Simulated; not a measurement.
## Run report: Si4N, geometry relaxation (part 1 of 3)

- system: Si4N (slab, 10 atoms in the cell)
- method: DFT PBEsol, scalar-relativistic, plane waves, PAW, no spin polarisation

The structure derives from an entry of the Crystallography Open Database. The input holds or restrains some coordinates. It belongs to a series of runs on one base structure; here: N2 put at a top Si site. Figures and captions count atoms from 1; the log counts them from 0 in places.

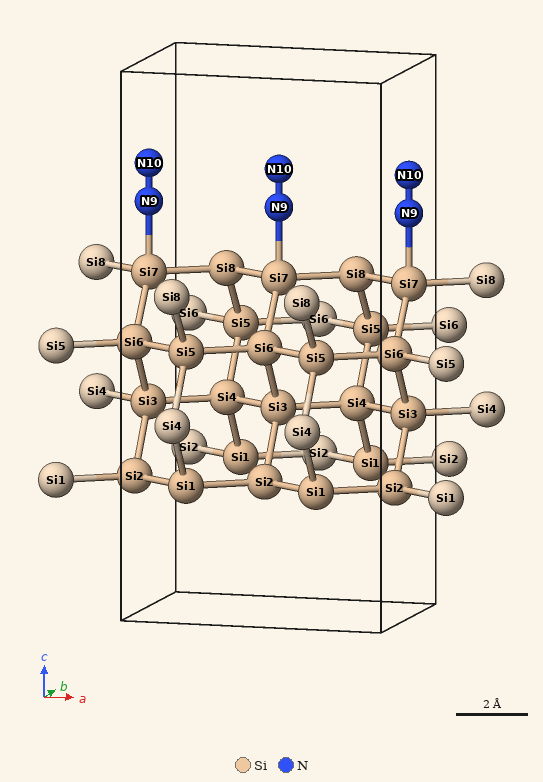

The starting structure (ball-and-stick view of the 2 × 1 repeat of the cell, with the vacuum cut short, seen slightly off an axis; neighbours outside the cell are drawn fainter; atoms are numbered from 1 in the order of the input). An atom can appear more than once, as a periodic image.

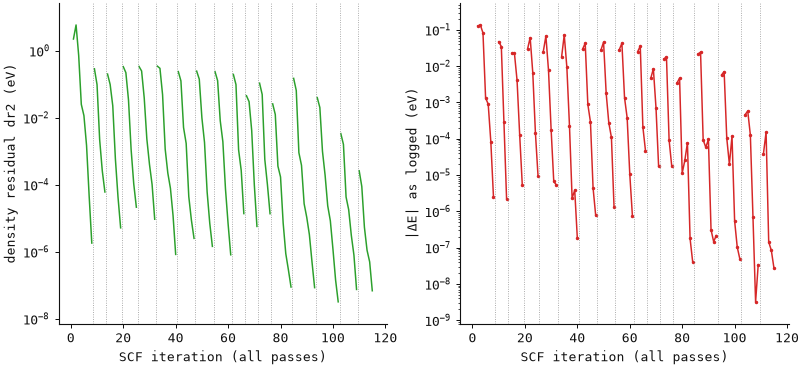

Convergence of the self-consistent field: density residual dr2 and size of the energy change against the SCF iteration. The dotted lines part the SCF passes of the relaxation: geometry steps, rejected trials and re-solves on a re-selected basis. The 17 passes take 5 to 9 iterations each, 115 in all.

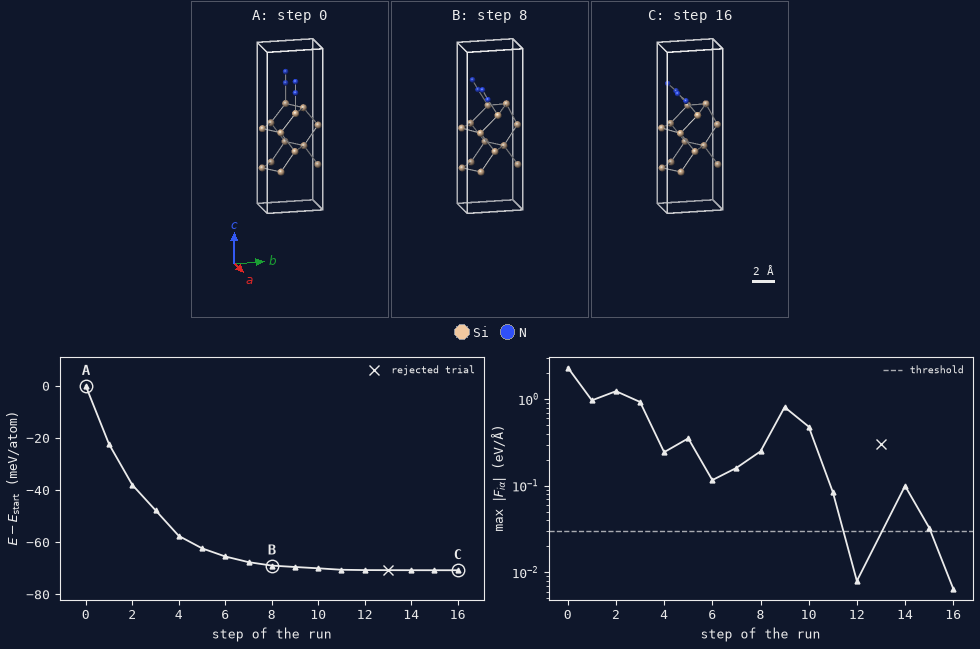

Frames of the restrained relaxation (ball-and-stick view of the cell of the calculation, with the vacuum cut short, seen slightly off an axis) above the curves, on which the letters mark them (the first geometry is step 0 here and step 1 in the log).

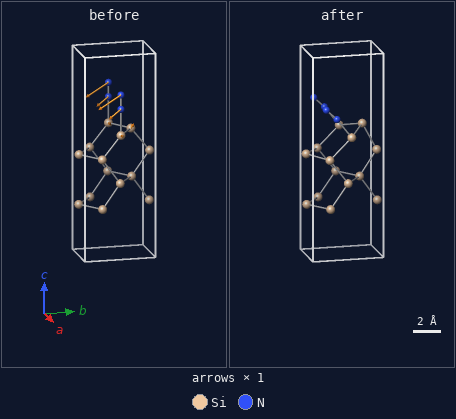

Before (left) and after (right) the restrained relaxation, at one scale (ball-and-stick view of the cell of the calculation, with the vacuum cut short, seen slightly off an axis). The orange arrows give the displacements, at true length. The largest move is that of N10, 2.04 Å. Largest moves by element: N 2.04 Å, Si 0.45 Å. The cell stays as it was. Distances before and after: Si7–N9 2.020 → 1.866 Å, Si7–Si8 2.288 → 2.378 Å, Si5–Si8 2.298 → 2.370 Å, Si6–Si7 2.298 → 2.364 Å. Among the angles that change: Si6–Si7–N9 141.2° → 96.9°, Si5–Si8–Si7 109.9° → 92.9°, Si6–Si7–Si8 109.9° → 123.3°. After 16 geometry steps the energy has fallen by 70.7 meV per atom. The largest force component left free by the constraints goes from 2.3 to 0.0065 eV/Å. The line search rejected the trial step at point 13 (counted from 0) and went back. (Atoms are counted from 1 in the order of the input.)

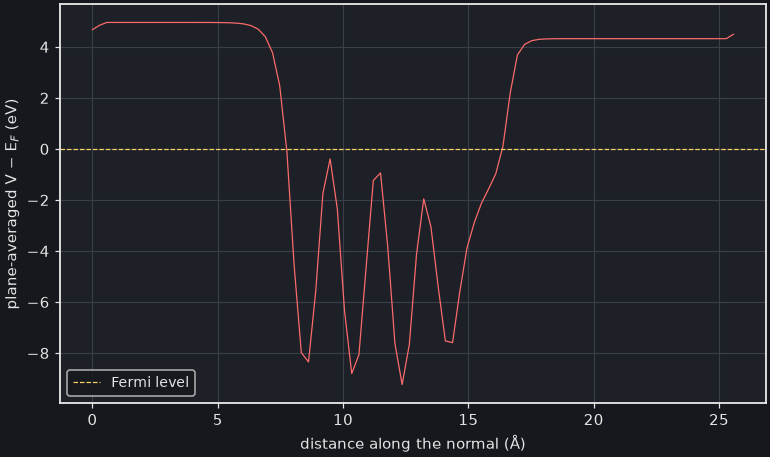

Plane average of the electrostatic potential energy of an electron across the cell, from the Fermi level. The vacuum level lies 4.32 eV above the Fermi level on the upper side and 4.96 eV on the lower.

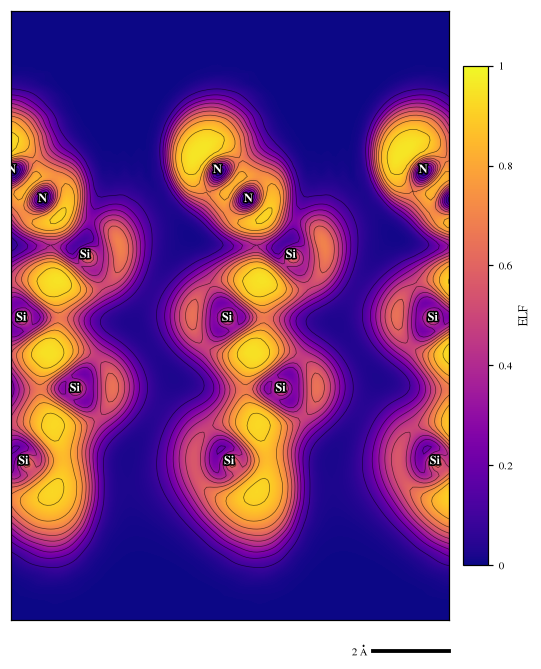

Electron localisation function on the (100) plane of the calculation cell, a cut from vacuum to vacuum. Atoms in the plane: Si and N. N–N (1.12 Å): the ELF peaks at about 0.85 between the atoms (inside overlapping PAW spheres, so only a guide); a multiple bond by its length, whose ELF region spreads away from the axis. The fields are those of the smooth PAW valence density.

These pictures come from the run below.

The input:
```yaml
crystal:
  lattice:
    - [3.8417168286, 0.0, 0.0]
    - [0.0, 5.4330080418, 0.0]
    - [0.0, 0.0, 25.8625752429]
  atoms:
    - { symbol: Si, position: [0.5, 0.0, 0.3286602328] }
    - { symbol: Si, position: [0.0, 0.25, 0.3286602328] }
    - { symbol: Si, position: [0.0, 0.5, 0.4029319709] }
    - { symbol: Si, position: [0.5, 0.75, 0.4029319709] }
    - { symbol: Si, position: [0.5, 0.0046465373, 0.4772904226] }
    - { symbol: Si, position: [0.0, 0.2453534627, 0.4772904226] }
    - { symbol: Si, position: [0.0, 0.5106580662, 0.5465084908] }
    - { symbol: Si, position: [0.5, 0.7393419338, 0.5465084908] }
    - { symbol: "N", position: [0.0, 0.5106580662, 0.6246136285] }
    - { symbol: "N", position: [0.0, 0.5106580662, 0.6671461292] }
basis:
  ecutwfc: 420
kpoints:
  mp_grid: { grid: [8, 6, 1] }
hamiltonian:
  xc: pbesol
scf:
  occupations: { method: gaussian, width: 0.05 }
output:
  forces: true
  eigenvalues: true
  write_density: true
  write_potential: true
  elf: true
  volumetric_format: npy
relax:
  adjacent_minimum: "off"
  f_tol: 0.03
  max_steps: 70
  constraints: [{ sites: [0, 1, 2, 3] }]
efield:
  axis: 3
  dipole_correction: true
  ramp_width: 0.04
```

Command:
```bash
dft run input.yaml --threads 2 --pin off --max-ram 5120MiB --backend cpu --events-out ev --progress --plain --runs-dir out
```

Log:
```
Engine: dft, x86_64-unknown-linux-gnu
Pseudopotentials: kind: paw
Pseudopotential: Si, paw, valence charge 4, recommended cutoff 420 eV (normal), Si.paw
Pseudopotential: N, paw, valence charge 5, recommended cutoff 420 eV (normal), N.paw
Functional definition: PBEsol
  exchange = pbesol_x
  correlation = pbesol_c
Crystal: 10 atoms, lattice volume = 539.806 Å³
Basis set: ecut = 420 eV, 10569 PW (Γ), exchange–correlation on 54×80×360 points (8 copies of the dense FFT grid, shifted against one another)
Bands: 31, of which v1, the nominal top of the filled ones, is band 21 counted from 1 (20 counted from 0)
Symmetry: 2 space group operations
Space group: Pm (ITA 6), of the structure as read, at distance tolerance 8.1e-5 Å
k-points: 20 of 48 (time reversal used)
Non-local potential: Si, projectors of the file, l = 0: 2, l = 1: 2, l = 2: 2
Non-local potential: N, projectors of the file, l = 0: 2, l = 1: 2, l = 2: 1
PAW form: soft (Blöchl's): semilocal exchange-correlation on the pseudo side does not see the compensation charge
PAW frozen core: Si, regenerated for the run's functional, and the local potential with it (the file was generated under x = pbe(κ = 0.804, μ = 0.2195149727645171), c = pbe(β = 0.06672455060314922))
PAW frozen core: N, regenerated for the run's functional, and the local potential with it (the file was generated under x = pbe(κ = 0.804, μ = 0.2195149727645171), c = pbe(β = 0.06672455060314922))
PAW one-centre angular grid: Si, 110 points (default); XC on 64 Gauss nodes
PAW one-centre angular grid: N, 110 points (default); XC on 64 Gauss nodes
Initial density: superposition of atomic densities (neutral atoms: chi_scale 0, normalization atom), corrected by the library's trained network
Initial wavefunctions: pseudopotential atomic-orbital guess
Functional: x = pbesol(κ = 0.804, μ = 0.12345679012345678), c = pbesol(β = 0.046)
SCF iter   1: F=—  HF=-5724.037490 eV  |F-HF|=—  |Δ(HF+E_count)|=         —  Δρ=7.75e-3  dr2=2.24e0  ethr=1.77e-3  p=-0.116 e·Å  D=-3.90e-2 V/Å  ΔV_dip=1.01 eV  dr2_dipole=8.67e-1  V_vac-E_F(+/−)=5.81/4.80 eV  ⟨swp⟩=9.1  Hψ=4071  notcnv=0  defer=13
efield: sawtooth ramp at fractional position 0.9779 (placed from the atoms, in the widest stretch of the axis that holds none; the zero of the levels goes with the place), width 0.0400; the density the first Hamiltonian is built on has a dipole p = -0.116 e·Å; the dipole correction subtracts the counter field D = -3.90e-2 V/Å, which shifts the + side's vacuum level by +1.01 eV against the − side's; the planar-averaged density in the ramp window peaks in size at 2.5e-6 e/Å³
preconditioner: auto → LDOS  [metal: Δε(μ)=0.058 eV  Ē_g=7.847 eV  σ=0.050 eV  W_gap=0.46  n_scr=46 (ndim 8)  ℏωp=10.1 eV  f_vac=0.565  D(μ)=3.16/eV (n_scr^D=8)  β→1.0]
SCF iter   2: F=—  HF=-5723.909031 eV  |F-HF|=—  |Δ(HF+E_count)|=   1.28e-1  Δρ=1.20e-2  dr2=5.89e0  ethr=1.77e-3  p=0.155 e·Å  D=5.19e-2 V/Å  ΔV_dip=-1.34 eV  dr2_dipole=2.60e0  V_vac-E_F(+/−)=3.73/5.07 eV  ⟨swp⟩=3.8  Hψ=1536  notcnv=0  defer=76  recentre
SCF iter   3: F=—  HF=-5723.771787 eV  |F-HF|=—  |Δ(HF+E_count)|=   1.37e-1  Δρ=3.99e-3  dr2=7.22e-1  ethr=1.77e-3  p=-0.010 e·Å  D=-3.49e-3 V/Å  ΔV_dip=0.09 eV  dr2_dipole=3.22e-1  V_vac-E_F(+/−)=4.92/4.83 eV  ⟨swp⟩=3.2  Hψ=1289  notcnv=0  defer=37
SCF iter   4: F=—  HF=-5723.689320 eV  |F-HF|=—  |Δ(HF+E_count)|=   8.25e-2  Δρ=1.02e-3  dr2=2.51e-2  ethr=1.72e-3  p=0.072 e·Å  D=2.42e-2 V/Å  ΔV_dip=-0.63 eV  dr2_dipole=8.68e-3  V_vac-E_F(+/−)=4.28/4.90 eV  ⟨swp⟩=2.7  Hψ=861  notcnv=0  defer=45
SCF iter   5: F=—  HF=-5723.687993 eV  |F-HF|=—  |Δ(HF+E_count)|=   1.33e-3  Δρ=6.04e-4  dr2=1.16e-2  ethr=5.98e-5  p=0.094 e·Å  D=3.16e-2 V/Å  ΔV_dip=-0.82 eV  dr2_dipole=4.60e-3  V_vac-E_F(+/−)=4.11/4.92 eV  ⟨swp⟩=2.8  Hψ=1160  notcnv=0  defer=65
SCF iter   6: F=—  HF=-5723.687092 eV  |F-HF|=—  |Δ(HF+E_count)|=   9.01e-4  Δρ=2.04e-4  dr2=1.49e-3  ethr=2.76e-5  p=0.090 e·Å  D=3.00e-2 V/Å  ΔV_dip=-0.78 eV  dr2_dipole=6.23e-4  V_vac-E_F(+/−)=4.14/4.92 eV  ⟨swp⟩=1.0  Hψ=751  notcnv=0  defer=65
SCF iter   7: F=—  HF=-5723.687011 eV  |F-HF|=—  |Δ(HF+E_count)|=   8.12e-5  Δρ=5.79e-5  dr2=4.52e-5  ethr=3.55e-6  p=0.087 e·Å  D=2.93e-2 V/Å  ΔV_dip=-0.76 eV  dr2_dipole=1.05e-5  V_vac-E_F(+/−)=4.16/4.92 eV  ⟨swp⟩=1.1  Hψ=547  notcnv=0  defer=65
SCF iter   8: F=-5723.687008 eV  HF=-5723.687009 eV  |F-HF|=7.54e-7  |Δ(HF+E_count)|=   2.53e-6  Δρ=1.43e-5  dr2=1.82e-6  ethr=5.36e-8  p=0.087 e·Å  D=2.92e-2 V/Å  ΔV_dip=-0.76 eV  dr2_dipole=1.62e-7  V_vac-E_F(+/−)=4.16/4.92 eV  ⟨swp⟩=24.0  Hψ=7662  notcnv=0
SCF 1 converged in 8 iterations: F = -5723.687008 eV  dr2 = 1.82e-6
  greatest PAW one-centre occupation: 0.854 electrons in one spin orbital (limit 2), on the N atom at site 9 (counted from 0), in its partial waves of l = 0
relax step   1: F+E_penalty+E_count = -5723.68700780 eV  Δ(F+E_penalty+E_count) = +0.000e0 eV  max|allowed force component| = 2.324e0 eV/Å  Δτ_max = 0.0000 Å  (8 SCF iters, dr2 threshold 2.25e-5 eV, accepted)
Initial density: handed on by an earlier stage of this run
Initial wavefunctions: those handed on with the density
iter 1 solved again at ethr=6.81e-4 eV; its pass at ethr=3.10e-3 eV (dr2=2.86e-1 eV) is discarded
```

Cost: the PBEsol relaxation behind this (10 atoms in its input) took 5.9 min (wall time) on 2 threads of Intel Xeon Platinum 8488C (Sapphire Rapids), with a peak memory of 0.81 GiB. The host was shared, so the time is rough. The program was a development build.
